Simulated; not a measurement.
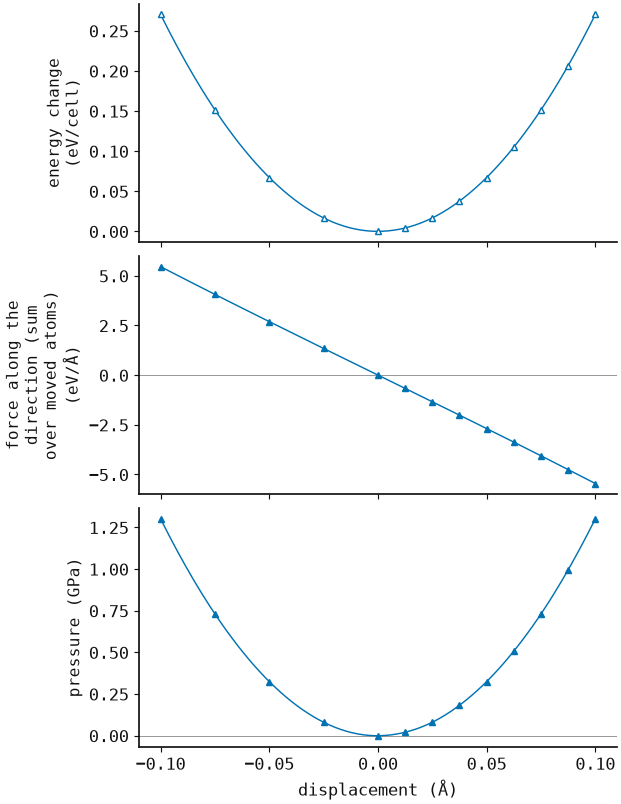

Energy change, force along the direction (sum over moved atoms) and pressure against displacement for Ga₂O₃, space group C2/m (No. 12).

The points at displacement −0.075, −0.025, 0.05 and 0.1 follow from computed ones by symmetry.

The energy rises on both sides of the starting structure, which is therefore the lowest of these points. The energy change is 0.2703 eV/cell at displacement −0.1000 Å and 0.2703 eV/cell at 0.1000 Å; the lowest computed point is at displacement 0.0000 Å (0.0000 eV/cell), in a single well. The force along the direction (sum over moved atoms) falls from 5.5 eV/Å at displacement −0.1000 Å to −5.5 eV/Å at 0.1000 Å, and changes sign near 0.000 Å. The pressure goes from 1.301 GPa at displacement −0.1000 Å to 1.301 GPa at 0.1000 Å, not monotonically, with a low of −0.001 GPa at 0.0000 Å. The harmonic force constant k (E = k x²/2 near the start) is 53.6 eV/Å².

Computed with an electronic-structure code: all atoms of one element of a crystal moved along a line, all else fixed, by plane-wave density functional theory with PAW datasets, free energies less that of the undisturbed cell, pressure positive in compression; scalar-relativistic. Level: r2SCAN, no spin polarisation.

```tsv
setting	value
wave cutoff	500 eV
k mesh	8×8×4
occupations	Gaussian
smearing width	0.05 eV
k shift	(0, 0, 0) (mesh steps)
start	relaxed
moved element	Ga
direction	(0.5774, 0.5774, 0.5774) (Cartesian unit vector)
```

Structure:
```yaml
crystal:
  lattice:
    - [6.12784, -1.51953, 0.00253]
    - [6.12784, 1.51953, 0.00253]
    - [-1.38839, 0.00000, 5.63998]
  atoms:
    - { symbol: Ga, position: [0.09052, 0.09052, 0.79479] }
    - { symbol: Ga, position: [0.90948, 0.90948, 0.20521] }
    - { symbol: Ga, position: [0.65873, 0.65873, 0.31448] }
    - { symbol: Ga, position: [0.34127, 0.34127, 0.68552] }
    - { symbol: O, position: [0.16421, 0.16421, 0.10916] }
    - { symbol: O, position: [0.83579, 0.83579, 0.89084] }
    - { symbol: O, position: [0.17334, 0.17334, 0.56352] }
    - { symbol: O, position: [0.82666, 0.82666, 0.43648] }
    - { symbol: O, position: [0.49629, 0.49629, 0.25624] }
    - { symbol: O, position: [0.50371, 0.50371, 0.74376] }
```

Time and hardware: 9 of the runs behind this (r2SCAN single point; inputs of 10 atoms) took 33 to 58 s of wall time each (median 34 s), on 2 threads of Intel Xeon 6975P-C (Granite Rapids) or Intel Xeon at 2.5 GHz (Skylake/Cascade Lake). Launch command: `dft run input.yaml --threads 2 --pin off --max-ram 5120MiB --backend cpu --events-out ev --progress --plain --runs-dir out`. The hosts were shared, and the program was a development build.
